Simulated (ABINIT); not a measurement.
Geometry relaxation, with input and output: C (part 1 of 2)

- system: C (Fd-3m, 2 atoms in the cell)
- method: Kohn-Sham DFT of a periodic cell, LDA, PseudoDojo NC SR LDA v0.4.1 standard, no spin polarisation (ABINIT 10.8.3)

The structure derives from an entry of the Crystallography Open Database.

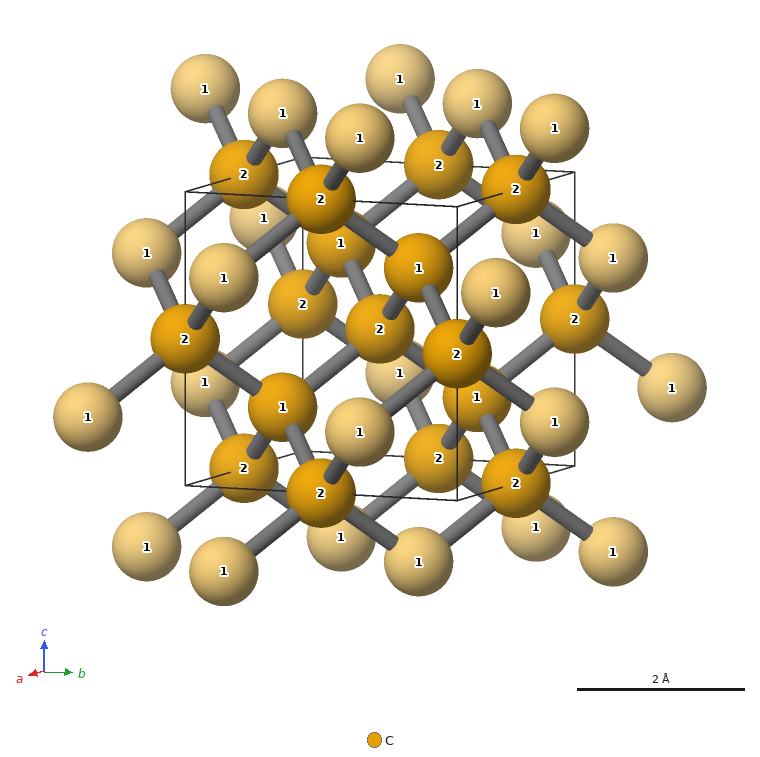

*The structure as given in the input (ball-and-stick view of the cell 4 times as large as that of the calculation, set on its symmetry axes, seen slightly off an axis; neighbours outside the cell are drawn fainter; atoms are numbered from 1 in the order of the input).*

Summary:

- outcome: converged
- space group (tolerance 0.01 Å): Fd-3m (227)
- electrons treated: 8
- free energy: −328.2892 eV
- Fermi energy: 13.265 eV
- gap on the k-point mesh: 4.24 eV
- pressure: 0.00 GPa
- final volume: 11.07 Å³
- largest force (length of the vector) at the end: under 0.001 eV/Å
- final cell: a = 2.502 Å, b = 2.502 Å, c = 2.502 Å, α = 60.00°, β = 60.00°, γ = 60.00°
- hardware: 1 thread of Arm Neoverse V2, 112 GiB of memory available, shared host

Input file:
```
# Pseudopotentials
pp_dirpath "./"
pseudos "C.upf"

# Structure
acell 2.5220660407 2.5220660407 2.5220660407 Angstrom
rprim
     0.0000000000     0.7071067812     0.7071067812
     0.7071067812     0.0000000000     0.7071067812
     0.7071067812     0.7071067812     0.0000000000
ntypat 1
znucl 6
natom 2
typat 1 1
chkprim 0
chksymtnons 0
tolsym 1.0e-6
xred
            3/4            3/4            3/4
            1/2            1/2            1/2

# Plane-wave basis
ecut 1115.666836 eV
ecutsm 0.5

# k points
kptopt 1
ngkpt 10 10 10
nshiftk 1
shiftk 0.0 0.0 0.0

# Exchange and correlation
ixc 7

# Bands and occupations
nband 8
occopt 3
tsmear 0.00183747

# SCF cycle
nstep 80
tolvrs 1.0e-12

# Output
iomode 3
prteig 0
prtebands 0
prtwf 0
prtden 0

# Relaxation
ionmov 2
optcell 2
ntime 50
tolmxf 2.0e-5
dilatmx 1.08
```

Run as:
```bash
abinit run.abi > log 2>&1
```

The program's output:
```
.Version 10.8.3 of ABINIT
 Symmetries : space group Fd -3 m (#227); Bravais cF (face-center cubic)
================================================================================
 Values of the parameters that define the memory need of the present run
     intxc =       0    ionmov =       2      iscf =       7    lmnmax =       4
     lnmax =       4     mgfft =      30  mpssoang =       2    mqgrid =    3001
     natom =       2  nloc_mem =       1    nspden =       1   nspinor =       1
    nsppol =       1      nsym =      48    n1xccc =    2501    ntypat =       1
    occopt =       3   xclevel =       1
       mpw =        1236          nfft =       27000          nkpt =          47
================================================================================
================================================================================

--------------------------------------------------------------------------------
------------- Echo of variables that govern the present computation ------------
--------------------------------------------------------------------------------
 -outvars: echo values of preprocessed input variables --------
            acell      4.7660140884E+00  4.7660140884E+00  4.7660140884E+00 Bohr
              amu      1.20110000E+01
          chkprim           0
      chksymtnons           0
          dilatmx      1.08000000E+00
             ecut      4.10000000E+01 Hartree
           ecutsm      5.00000000E-01 Hartree
           ionmov           2
              ixc           7
         kptrlatt       10    0    0      0   10    0      0    0   10
          kptrlen      4.76601409E+01
            natom           2
            nband           8
            ngfft          30      30      30
             nkpt          47
            nstep          80
             nsym          48
            ntime          50
           ntypat           1
           occopt           3
          optcell           2
           prtden           0
        prtebands           0
           prteig           0
            prtwf           0
            rprim      0.0000000000E+00  7.0710678120E-01  7.0710678120E-01
                       7.0710678120E-01  0.0000000000E+00  7.0710678120E-01
                       7.0710678120E-01  7.0710678120E-01  0.0000000000E+00
          spgroup         227
           tolmxf      2.00000000E-05
           tolsym      1.00000000E-06
           tolvrs      1.00000000E-12
           tsmear      1.83747000E-03 Hartree
            typat      1  1
           xangst      2.6750550000E+00  2.6750550000E+00  2.6750550000E+00
                       1.7833700000E+00  1.7833700000E+00  1.7833700000E+00
            xcart      5.0551213218E+00  5.0551213218E+00  5.0551213218E+00
                       3.3700808812E+00  3.3700808812E+00  3.3700808812E+00
             xred      7.5000000000E-01  7.5000000000E-01  7.5000000000E-01
                       5.0000000000E-01  5.0000000000E-01  5.0000000000E-01
            znucl        6.00000

================================================================================

 chkinp: Checking input parameters for consistency.

================================================================================
== DATASET  1 ==================================================================

--- !DatasetInfo
iteration_state: {dtset: 1, }
dimensions: {natom: 2, nkpt: 47, mband: 8, nsppol: 1, nspinor: 1, nspden: 1, mpw: 1236, }
cutoff_energies: {ecut:  41.0, pawecutdg:  -1.0, }
electrons: {nelect:   8.00000000E+00, charge:   0.00000000E+00, occopt:   3.00000000E+00, tsmear:   1.83747000E-03, }
meta: {optdriver: 0, ionmov: 2, optcell: 2, iscf: 7, paral_kgb: 0, }
...

 Exchange-correlation functional for the present dataset will be:
  LDA: Perdew-Wang 92 LSD fit to Ceperley-Alder data - ixc=7
  J.P.Perdew and Y.Wang, PRB 45, 13244 (1992)

 Real(R)+Recip(G) space primitive vectors, cartesian coordinates (Bohr,Bohr^-1):
 R(1)=  0.0000000  3.3700809  3.3700809  G(1)= -0.1483644  0.1483644  0.1483644
 R(2)=  3.3700809  0.0000000  3.3700809  G(2)=  0.1483644 -0.1483644  0.1483644
 R(3)=  3.3700809  3.3700809  0.0000000  G(3)=  0.1483644  0.1483644 -0.1483644
 Unit cell volume ucvol=  7.6551017E+01 bohr^3
 Angles (23,13,12)=  6.00000000E+01  6.00000000E+01  6.00000000E+01 degrees

 getcut: wavevector=  0.0000  0.0000  0.0000  ngfft=  30  30  30
         ecut(hartree)=     47.822   => boxcut(ratio)=   2.02426

--- Pseudopotential description ------------------------------------------------
- pspini: atom type   1  psp file is ./C.upf
   6.00000   4.00000  180309                  znucl, zion, pspdat
12 -1012 1 -1 1234                            pspcod,pspxc,lmax,lloc,mmax
     nproj     2     2

   6.96164805E+01                                ecore*ucvol(ha*bohr**3)
--------------------------------------------------------------------------------

================================================================================

=== [ionmov= 2] Broyden-Fletcher-Goldfarb-Shanno method (forces)
================================================================================

--- Iteration: ( 1/50) Internal Cycle: (1/1)
--------------------------------------------------------------------------------

---SELF-CONSISTENT-FIELD CONVERGENCE--------------------------------------------

--- !BeginCycle
iteration_state: {dtset: 1, itime: 1, icycle: 1, }
solver: {iscf: 7, nstep: 80, nline: 4, wfoptalg: 0, }
tolerances: {tolvrs: 1.00E-12, }
...

     iter   Etot(hartree)      deltaE(h)  residm     vres2
 ETOT  1  -12.045287603937    -1.205E+01 2.535E-01 7.344E+01
 ETOT  2  -12.064028109980    -1.874E-02 1.228E-03 2.363E-01
 ETOT  3  -12.064054086384    -2.598E-05 6.060E-05 6.731E-03
 ETOT  4  -12.064054522020    -4.356E-07 4.341E-06 8.002E-06
 ETOT  5  -12.064054522411    -3.910E-10 5.803E-07 3.508E-09
 ETOT  6  -12.064054522411    -1.030E-13 4.096E-08 7.866E-12
 ETOT  7  -12.064054522412    -8.349E-14 6.355E-09 1.997E-14

 At SCF step    7       vres2   =  2.00E-14 < tolvrs=  1.00E-12 =>converged.

 Cartesian components of stress tensor (hartree/bohr^3)
  sigma(1 1)=  3.70859450E-04  sigma(3 2)=  0.00000000E+00
  sigma(2 2)=  3.70859450E-04  sigma(3 1)=  0.00000000E+00
  sigma(3 3)=  3.70859450E-04  sigma(2 1)=  0.00000000E+00

--- !ResultsGS
iteration_state: {dtset: 1, itime: 1, icycle: 1, }
comment   : Summary of ground state results
lattice_vectors:
- [  0.0000000,   3.3700809,   3.3700809, ]
- [  3.3700809,   0.0000000,   3.3700809, ]
- [  3.3700809,   3.3700809,   0.0000000, ]
lattice_lengths: [   4.76601,    4.76601,    4.76601, ]
lattice_angles: [ 60.000,  60.000,  60.000, ] # degrees, (23, 13, 12)
lattice_volume:   7.6551017E+01
convergence: {deltae: -8.349E-14, res2:  1.997E-14, residm:  6.355E-09, diffor: null, }
etotal    :  -1.20640545E+01
entropy   :   0.00000000E+00
fermie    :   4.69851733E-01
cartesian_stress_tensor: # hartree/bohr^3
- [  3.70859450E-04,   0.00000000E+00,   0.00000000E+00, ]
- [  0.00000000E+00,   3.70859450E-04,   0.00000000E+00, ]
- [  0.00000000E+00,   0.00000000E+00,   3.70859450E-04, ]
pressure_GPa:  -1.0911E+01
xred      :
- [  7.5000E-01,   7.5000E-01,   7.5000E-01,  C]
- [  5.0000E-01,   5.0000E-01,   5.0000E-01,  C]
cartesian_forces: # hartree/bohr
- [ -0.00000000E+00,  -0.00000000E+00,  -0.00000000E+00, ]
- [ -0.00000000E+00,  -0.00000000E+00,  -0.00000000E+00, ]
force_length_stats: {min:   0.00000000E+00, max:   0.00000000E+00, mean:   0.00000000E+00, }
...

 Integrated electronic density in atomic spheres:
 ------------------------------------------------
 Atom  Sphere_radius  Integrated_density
    1        2.00000          4.65404065
    2        2.00000          4.69188770

---OUTPUT-----------------------------------------------------------------------

 Cartesian coordinates (xcart) [bohr]
  5.05512132177767E+00  5.05512132177767E+00  5.05512132177767E+00
  3.37008088118512E+00  3.37008088118512E+00  3.37008088118512E+00
 Reduced coordinates (xred)
  7.50000000000000E-01  7.50000000000000E-01  7.50000000000000E-01
  5.00000000000000E-01  5.00000000000000E-01  5.00000000000000E-01
 Cartesian forces (fcart) [Ha/bohr]; max,rms= 0.00000E+00 0.00000E+00 (free atoms)
 -0.00000000000000E+00 -0.00000000000000E+00 -0.00000000000000E+00
 -0.00000000000000E+00 -0.00000000000000E+00 -0.00000000000000E+00
 Gradient of E wrt nuclear positions in reduced coordinates (gred)
  0.00000000000000E+00  0.00000000000000E+00  0.00000000000000E+00
  0.00000000000000E+00  0.00000000000000E+00  0.00000000000000E+00
 Scale of Primitive Cell (acell) [bohr]
  4.76601408837559E+00  4.76601408837559E+00  4.76601408837559E+00
 Real space primitive translations (rprimd) [bohr]
  0.00000000000000E+00  3.37008088118512E+00  3.37008088118512E+00
  3.37008088118512E+00  0.00000000000000E+00  3.37008088118512E+00
  3.37008088118512E+00  3.37008088118512E+00  0.00000000000000E+00
 Unitary Cell Volume (ucvol) [Bohr^3]=  7.65510174894630E+01
 Angles (23,13,12)= [degrees]
  6.00000000000000E+01  6.00000000000000E+01  6.00000000000000E+01
 Lengths [Bohr]
  4.76601408846626E+00  4.76601408846626E+00  4.76601408846626E+00
 Stress tensor in cartesian coordinates (strten) [Ha/bohr^3]
  3.70859450225362E-04  0.00000000000000E+00  0.00000000000000E+00
  0.00000000000000E+00  3.70859450225362E-04  0.00000000000000E+00
  0.00000000000000E+00  0.00000000000000E+00  3.70859450225363E-04
 Total energy (etotal) [Ha]= -1.20640545224115E+01

--- Iteration: ( 2/50) Internal Cycle: (1/1)
--------------------------------------------------------------------------------

---SELF-CONSISTENT-FIELD CONVERGENCE--------------------------------------------

--- !BeginCycle
iteration_state: {dtset: 1, itime: 2, icycle: 1, }
solver: {iscf: 7, nstep: 80, nline: 4, wfoptalg: 0, }
tolerances: {tolvrs: 1.00E-12, }
...

     iter   Etot(hartree)      deltaE(h)  residm     vres2
 ETOT  1  -12.064108105740    -1.206E+01 2.005E-01 2.276E+00
 ETOT  2  -12.064355943262    -2.478E-04 1.188E-06 9.329E-03
 ETOT  3  -12.064356659517    -7.163E-07 2.428E-07 3.213E-04
 ETOT  4  -12.064356680052    -2.053E-08 2.030E-08 1.968E-07
 ETOT  5  -12.064356680062    -9.845E-12 5.783E-10 1.408E-10
 ETOT  6  -12.064356680061     1.599E-13 7.002E-11 1.384E-13

 At SCF step    6       vres2   =  1.38E-13 < tolvrs=  1.00E-12 =>converged.

 Cartesian components of stress tensor (hartree/bohr^3)
  sigma(1 1)= -1.44983666E-04  sigma(3 2)=  0.00000000E+00
  sigma(2 2)= -1.44983666E-04  sigma(3 1)=  0.00000000E+00
  sigma(3 3)= -1.44983666E-04  sigma(2 1)=  0.00000000E+00

--- !ResultsGS
iteration_state: {dtset: 1, itime: 2, icycle: 1, }
comment   : Summary of ground state results
lattice_vectors:
- [  0.0000000,   3.3325861,   3.3325861, ]
- [  3.3325861,   0.0000000,   3.3325861, ]
- [  3.3325861,   3.3325861,   0.0000000, ]
lattice_lengths: [   4.71299,    4.71299,    4.71299, ]
lattice_angles: [ 60.000,  60.000,  60.000, ] # degrees, (23, 13, 12)
lattice_volume:   7.4024269E+01
convergence: {deltae:  1.599E-13, res2:  1.384E-13, residm:  7.002E-11, diffor: null, }
etotal    :  -1.20643567E+01
entropy   :   0.00000000E+00
fermie    :   4.94027482E-01
cartesian_stress_tensor: # hartree/bohr^3
- [ -1.44983666E-04,   0.00000000E+00,   0.00000000E+00, ]
- [  0.00000000E+00,  -1.44983666E-04,   0.00000000E+00, ]
- [  0.00000000E+00,   0.00000000E+00,  -1.44983666E-04, ]
pressure_GPa:   4.2656E+00
xred      :
- [  7.5000E-01,   7.5000E-01,   7.5000E-01,  C]
- [  5.0000E-01,   5.0000E-01,   5.0000E-01,  C]
cartesian_forces: # hartree/bohr
- [ -0.00000000E+00,  -0.00000000E+00,  -0.00000000E+00, ]
- [ -0.00000000E+00,  -0.00000000E+00,  -0.00000000E+00, ]
force_length_stats: {min:   0.00000000E+00, max:   0.00000000E+00, mean:   0.00000000E+00, }
...

 Integrated electronic density in atomic spheres:
 ------------------------------------------------
 Atom  Sphere_radius  Integrated_density
    1        2.00000          4.76775707
    2        2.00000          4.78404897

---OUTPUT-----------------------------------------------------------------------
```
